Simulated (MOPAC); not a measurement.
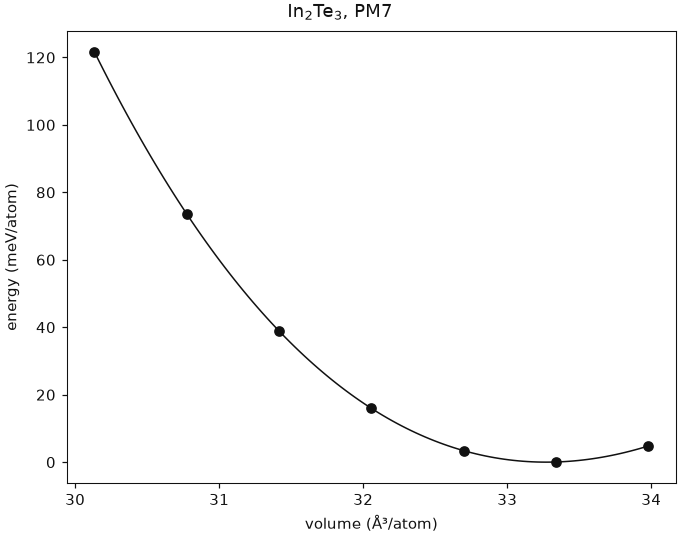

The figure shows the energy against volume for In₂Te₃, space group R-3m (No. 166).

The given structure:
```yaml
crystal:
  lattice:
    - [2.17410, 1.25522, 9.78902]
    - [-2.17410, 1.25522, 9.78902]
    - [0.00000, -2.51043, 9.78902]
  atoms:
    - { symbol: Te, position: [0.00000, 0.00000, 0.00000] }
    - { symbol: Te, position: [0.78551, 0.78551, 0.78551] }
    - { symbol: Te, position: [0.21449, 0.21449, 0.21449] }
    - { symbol: In, position: [0.40071, 0.40071, 0.40071] }
    - { symbol: In, position: [0.59929, 0.59929, 0.59929] }
```

Calculation (MOPAC 23.2.5): tight-binding or semiempirical theory, no spin polarisation; energies at scaled volumes of the given cell, shape and fractions fixed, counted from the fit's minimum, third-order Birch-Murnaghan fit. Level: PM7.

k mesh 1×1×1; occupations none; potentials the method's own minimal valence basis; program settings supercell 2,2,2.

The numbers behind the figure:

```tsv
volume (Å³/atom)	energy (meV/atom)
30.13	122
30.77	74
31.42	39
32.06	16
32.70	3
33.34	0
33.98	5
```

Keep in mind: gamma point supercell; the atomic fractions, and in a volume scan the shape, are frozen while scaling, which makes layered, chain and framework solids too stiff.

Timing: 8 timed runs behind this took 2 to 15 s of wall time each (median 2.2 s), on one thread of Arm Neoverse N1. Launch command: `mopac In2Te3.mop`. The hosts were shared with other jobs.
